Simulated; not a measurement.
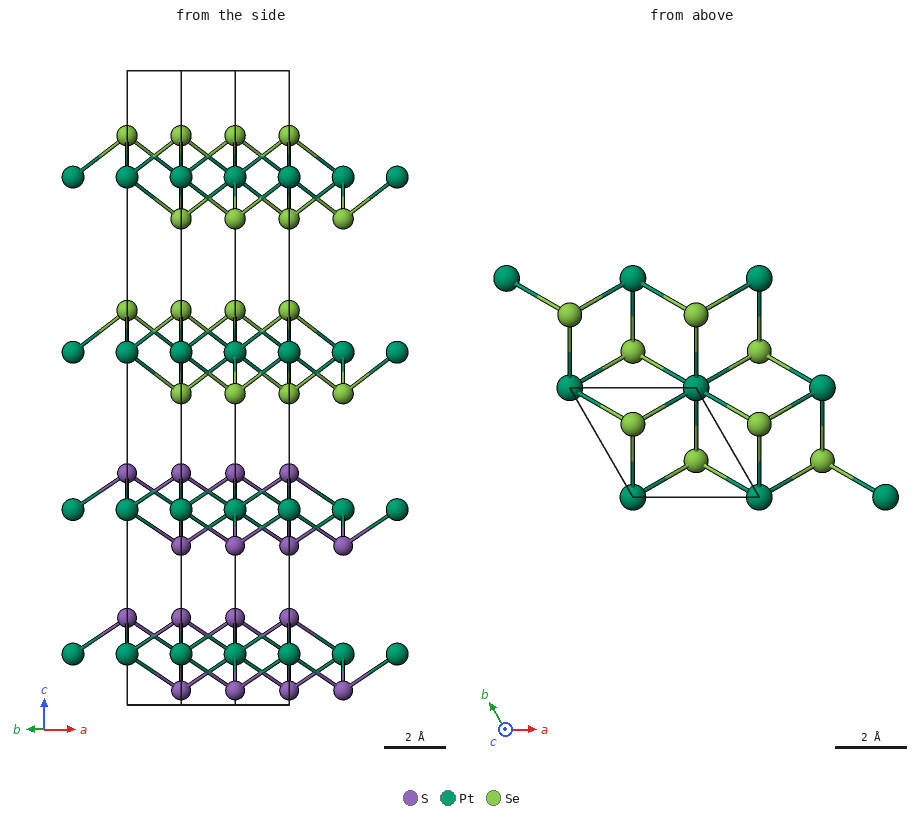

A ball-and-stick picture of a periodic stack of two materials, seen from the side and from above; the box is the simulation cell in a reduced setting, and 2×2 cells are drawn in the plane (a layer on the cell's face shows at both ends).

**State the materials and surface orientations.**

PtS2 (0 0 1) (P-3m1, 6 atoms) and PtSe2 (0 0 1) (P-3m1, 6 atoms).

**Give the in-plane cell and the period of the stack.**

The in-plane vectors are 3.57 and 3.57 Å long, those of PtS2, to which PtSe2 is strained; the stack repeats after 21.0 Å.

The atoms and the stacking vector were relaxed with the program, DFT PBEsol, scalar-relativistic, plane waves, PAW, the in-plane cell held. The two parents, named as they started, are listed structures, not always the stable forms, and thin layers can change their stacking on relaxation.

Run time: the PBEsol cell relaxation behind this (12 atoms in its input) took 2.8 min of wall time on one thread (processor not recorded). The program was a development build.
